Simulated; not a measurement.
# What a change does: single-point calculation on AlN

System: AlN (4 atoms in the cell).
Method of run 1: DFT PBEsol, scalar-relativistic, plane waves, PAW, no spin polarisation.

The structure derives from a Materials Project entry. Text and figures count atoms from 1; the logs count them from 0 in places.

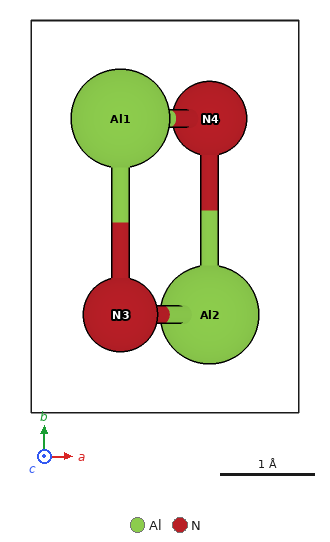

The structure (ball-and-stick view of the cell of the calculation, set on other vectors, along the c axis; atoms are numbered from 1 in the order of the input). Near neighbours in the crystal (not all of them lie inside the picture): Al has 5 N at 1.82 to 2.09 Å; N has 5 Al at 1.82 to 2.09 Å.

### Input file, run 1
```yaml
crystal:
  lattice:
    - [3.3121157418, 0.1863065105, 0.0]
    - [-1.4947116999, 2.7752231174, 0.0]
    - [0.0, 0.0, 4.187563]
  atoms:
    - { symbol: Al, position: [0.3333333333, 0.6666666667, 0.75] }
    - { symbol: Al, position: [0.6666666667, 0.3333333333, 0.25] }
    - { symbol: "N", position: [0.3333333333, 0.6666666667, 0.25] }
    - { symbol: "N", position: [0.6666666667, 0.3333333333, 0.75] }
basis:
  ecutwfc: 420
kpoints:
  mp_grid: { grid: [12, 12, 6] }
hamiltonian:
  xc: pbesol
scf:
  occupations: { method: gaussian, width: 0.05 }
output:
  forces: true
  stress: true
  eigenvalues: true
  write_density: true
  write_potential: true
  elf: true
  volumetric_format: npy
```

Command:
```bash
dft run input.yaml --threads 1 --pin off --max-ram 2560MiB --backend cpu --events-out ev --progress --plain --runs-dir out
```

Hardware: 1 thread of Arm Neoverse V2, 112 GiB of memory available, shared host.

### Output, shortened to warnings, some set-up lines, iterations and results (run 1)
```
Basis set: ecut = 420 eV, 765 PW (Γ), exchange–correlation on 48×48×60 points (8 copies of the dense FFT grid, shifted against one another)
Symmetry: 4 space group operations
k-points: 296 of 864
Initial density: superposition of atomic densities (neutral atoms: chi_scale 0, normalization atom), corrected by the library's trained network
[...]
SCF iter   1: F=—  HF=-1811.293912 eV  |F-HF|=—  |Δ(HF+E_count)|=         —  Δρ=8.02e-3  dr2=2.58e-2  ethr=1.77e-3  ⟨swp⟩=5.7  Hψ=23279  notcnv=0
SCF iter   2: F=—  HF=-1811.287464 eV  |F-HF|=—  |Δ(HF+E_count)|=   6.45e-3  Δρ=3.23e-3  dr2=3.19e-3  ethr=1.61e-4  ⟨swp⟩=2.6  Hψ=9096  notcnv=0
SCF iter   3: F=—  HF=-1811.286512 eV  |F-HF|=—  |Δ(HF+E_count)|=   9.52e-4  Δρ=5.87e-4  dr2=5.08e-5  ethr=1.99e-5  ⟨swp⟩=2.1  Hψ=5429  notcnv=0
SCF iter   4: F=—  HF=-1811.286380 eV  |F-HF|=—  |Δ(HF+E_count)|=   1.32e-4  Δρ=5.32e-5  dr2=4.27e-7  ethr=3.17e-7  ⟨swp⟩=2.5  Hψ=6020  notcnv=0
SCF iter   5: F=-1811.286380 eV  HF=-1811.286380 eV  |F-HF|=1.00e-9  |Δ(HF+E_count)|=   2.48e-7  Δρ=5.49e-6  dr2=5.15e-9  ethr=2.67e-9  ⟨swp⟩=1.8  Hψ=4631  notcnv=0
SCF iter   6: F=-1811.286380 eV  HF=-1811.286380 eV  |F-HF|=5.84e-11  |Δ(HF+E_count)|=  2.00e-10  Δρ=1.03e-6  dr2=2.39e-10  ethr=3.22e-11  ⟨swp⟩=4.3  Hψ=17906  notcnv=0
SCF 1 converged in 6 iterations: F = -1811.286380 eV  dr2 = 2.39e-10
SCF converged after 6 iterations
Free energy (F): -1811.286380 eV
Harris-Foulkes:  -1811.286380 eV  (|F-HF|=5.84e-11)
Internal energy: -1811.286380 eV  (E = F + TS)
E sigma→0 (E₀):  -1811.286380 eV
Fermi energy:    10.448616 eV
--- Per-component energies (eV) ---
  E_band       = 39.371570
  E_kinetic    = 319.807227
  E_local      = -432.950292  (includes V_loc(G=0)·N_el)
  E_nonlocal   = 110.134588
  E_hartree    = 152.374887
  E_xc         = -202.256514
  E_vxc        = -216.171822  (∫ρ·V_xc dr)
  E_paw        = -1155.052210  (= ΣΔE_a)
  E_vpaw       = -46.198073  (= ΣTr[D̂ρ^β])
  E_aug_tail   = 0.000186  (compensation charges beyond the density's cutoff)
  E_ewald      = -603.438727
  E_core_change = 0.094476  (= ΣΔE_core)
  E_smearing   = -0.000000  (= −TS)
  E_closure    = -0.000000  (closes the sum)
  Σ components = -1811.286380   (vs F -1811.286380, Δ=0.00e0)
--- Forces (eV/Å), atoms counted from 1 ---
  atom   1  Al    -1.25404591     0.27567330     0.00000000
  atom   2  Al     1.25404591    -0.27567330     0.00000000
  atom   3  N     -1.53765696     0.27909159     0.00000000
  atom   4  N      1.53765696    -0.27909159     0.00000000
  max |Σ_I F_I| component: 2.22e-16 eV/Å
--- Stress (GPa, compression-positive) ---
        1.581438     -18.639388       0.000000
      -18.639370      -0.404339       0.000000
        0.000000       0.000000      -4.692521
  P = ⅓ Tr σ = -1.1718 GPa (-11.718 kbar)
```

The input of run 2 differs as follows (lines with − go, lines with + come):
```diff
-    - [3.3121157418, 0.1863065105, 0.0]
-    - [-1.4947116999, 2.7752231174, 0.0]
+    - [3.3121157418, 0.0621021702, 0.0]
+    - [-1.6022758139, 2.8373252876, 0.0]
```

How does run 2 compare with run 1?

With the same functional and potentials, run 2 lies 57.3 meV per atom lower. The gap on the mesh goes from 3.05 to 3.16 eV. The pressure goes from −1.17 to −3.20 GPa. The largest force goes from 1.563 to 0.495 eV/Å. The volume per atom goes from 9.91 to 9.94 Å³. The number of SCF iterations is the same.

### Output, shortened to warnings, some set-up lines, iterations and results (run 2)
```
Basis set: ecut = 420 eV, 765 PW (Γ), exchange–correlation on 48×48×60 points (8 copies of the dense FFT grid, shifted against one another)
Symmetry: 4 space group operations
k-points: 296 of 864
Initial density: superposition of atomic densities (neutral atoms: chi_scale 0, normalization atom), corrected by the library's trained network
[...]
SCF iter   1: F=—  HF=-1811.523888 eV  |F-HF|=—  |Δ(HF+E_count)|=         —  Δρ=8.22e-3  dr2=2.75e-2  ethr=1.77e-3  ⟨swp⟩=5.7  Hψ=23189  notcnv=0
SCF iter   2: F=—  HF=-1811.516921 eV  |F-HF|=—  |Δ(HF+E_count)|=   6.97e-3  Δρ=3.33e-3  dr2=3.34e-3  ethr=1.72e-4  ⟨swp⟩=2.5  Hψ=9063  notcnv=0
SCF iter   3: F=—  HF=-1811.515911 eV  |F-HF|=—  |Δ(HF+E_count)|=   1.01e-3  Δρ=5.80e-4  dr2=4.67e-5  ethr=2.09e-5  ⟨swp⟩=2.1  Hψ=5430  notcnv=0
SCF iter   4: F=—  HF=-1811.515779 eV  |F-HF|=—  |Δ(HF+E_count)|=   1.32e-4  Δρ=4.97e-5  dr2=3.82e-7  ethr=2.92e-7  ⟨swp⟩=2.5  Hψ=5981  notcnv=0
SCF iter   5: F=-1811.515780 eV  HF=-1811.515780 eV  |F-HF|=1.11e-9  |Δ(HF+E_count)|=   2.00e-7  Δρ=4.76e-6  dr2=4.12e-9  ethr=2.39e-9  ⟨swp⟩=1.1  Hψ=3647  notcnv=0
SCF iter   6: F=-1811.515780 eV  HF=-1811.515780 eV  |F-HF|=6.37e-12  |Δ(HF+E_count)|=  7.75e-10  Δρ=7.13e-7  dr2=8.48e-11  ethr=2.57e-11  ⟨swp⟩=4.2  Hψ=18039  notcnv=0
SCF 1 converged in 6 iterations: F = -1811.515780 eV  dr2 = 8.48e-11
SCF converged after 6 iterations
Free energy (F): -1811.515780 eV
Harris-Foulkes:  -1811.515780 eV  (|F-HF|=6.37e-12)
Internal energy: -1811.515780 eV  (E = F + TS)
E sigma→0 (E₀):  -1811.515780 eV
Fermi energy:    10.486443 eV
--- Per-component energies (eV) ---
  E_band       = 38.829802
  E_kinetic    = 319.342630
  E_local      = -432.172477  (includes V_loc(G=0)·N_el)
  E_nonlocal   = 109.882594
  E_hartree    = 151.957266
  E_xc         = -202.157784
  E_vxc        = -216.057080  (∫ρ·V_xc dr)
  E_paw        = -1154.938565  (= ΣΔE_a)
  E_vpaw       = -46.080555  (= ΣTr[D̂ρ^β])
  E_aug_tail   = 0.000188  (compensation charges beyond the density's cutoff)
  E_ewald      = -603.524107
  E_core_change = 0.094476  (= ΣΔE_core)
  E_smearing   = -0.000000  (= −TS)
  E_closure    = 0.000000  (closes the sum)
  Σ components = -1811.515780   (vs F -1811.515780, Δ=0.00e0)
--- Forces (eV/Å), atoms counted from 1 ---
  atom   1  Al    -0.39977626     0.03073050     0.00000000
  atom   2  Al     0.39977626    -0.03073050     0.00000000
  atom   3  N     -0.49443506     0.03110294     0.00000000
  atom   4  N      0.49443506    -0.03110294     0.00000000
  max |Σ_I F_I| component: 5.55e-17 eV/Å
--- Stress (GPa, compression-positive) ---
       -2.646422      -6.143561       0.000000
       -6.143550      -2.863518       0.000000
        0.000000       0.000000      -4.102398
  P = ⅓ Tr σ = -3.2041 GPa (-32.041 kbar)
```

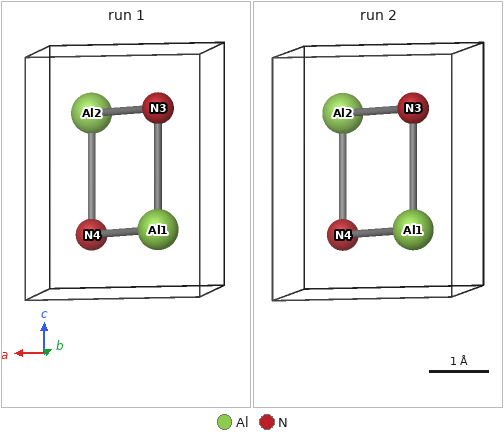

The two input geometries at one scale (ball-and-stick view of the reduced cell, seen at an oblique angle). No atom moves by more than 0.005 Å relative to the cell. The volume changes by +0.3 %, with a 3.152 → 3.258 Å (+3.4 %), b 3.317 → 3.313 Å (−0.1 %), c stays at 4.188 Å, γ 115.1° → 118.4°. Among the contacts that change: Al1–N4 2.006 → 1.943 Å.

### The two runs side by side

| quantity | run 1 | run 2 |
| --- | --- | --- |
| outcome | converged | converged |
| free energy per atom (eV) | −452.8216 | −452.8789 |
| gap on the mesh (eV) | 3.05 | 3.16 |
| pressure (GPa) | −1.17 | −3.20 |
| volume per atom (Å³) | 9.91 | 9.94 |
| largest force (eV/Å) | 1.563 | 0.495 |
| SCF iterations | 6 | 6 |
| irreducible k-points | 296 | 296 |
| plane waves at Γ | 765 | 765 |
| wall time (shared host) | 8.7 s | 9.2 s |
